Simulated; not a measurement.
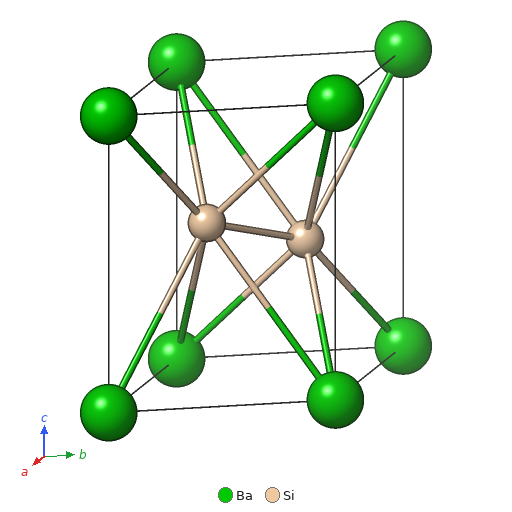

System: BaSi₂, space group P-3m1 (No. 164). The picture shows the cell.

Starting cell:
```yaml
crystal:
  lattice:
    - [4.06793, 0.00000, 0.00000]
    - [-2.03397, 3.52293, 0.00000]
    - [0.00000, 0.00000, 5.34668]
  atoms:
    - { symbol: Ba, position: [0.00000, 0.00000, 0.00000] }
    - { symbol: Si, position: [0.33333, 0.66667, 0.43543] }
    - { symbol: Si, position: [0.66667, 0.33333, 0.56457] }
```

How it was computed, with an electronic-structure code: plane-wave density functional theory, PAW datasets, Methfessel-Paxton smearing 0.2 eV: Eliashberg function alpha2F from a displaced supercell, averaged over each step of the axis. Level: PBE, no spin polarisation.

- PAW set: soft_2
- wave cutoff: 420 eV
- k mesh: 10×10×6
- supercell: (2, 2, 2)
- fine mesh: 20×20×12

Describe the result: the Eliashberg function α²F against phonon energy.

The strongest peak lies near 22.4 meV, with others near 27.2 and 43.4 meV; the spectrum ends near 48.7 meV.

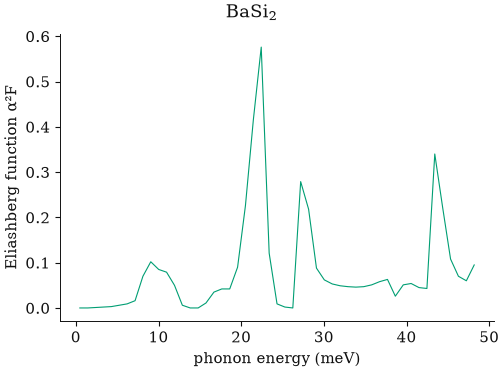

Keep in mind: no spin-orbit coupling, which matters for these elements; not converged in the fine mesh; small supercell, couplings not converged in it.

The PBE phonon run behind this took 4.1 min of wall time on 8 threads of Arm Neoverse V1, with a peak memory of 3.5 GiB. The command was `dft run input.yaml --threads 8 --pin off --max-ram 15360MiB --backend cpu --events-out ev --progress --plain --runs-dir out`. The host was shared with other jobs. The program was a development build.
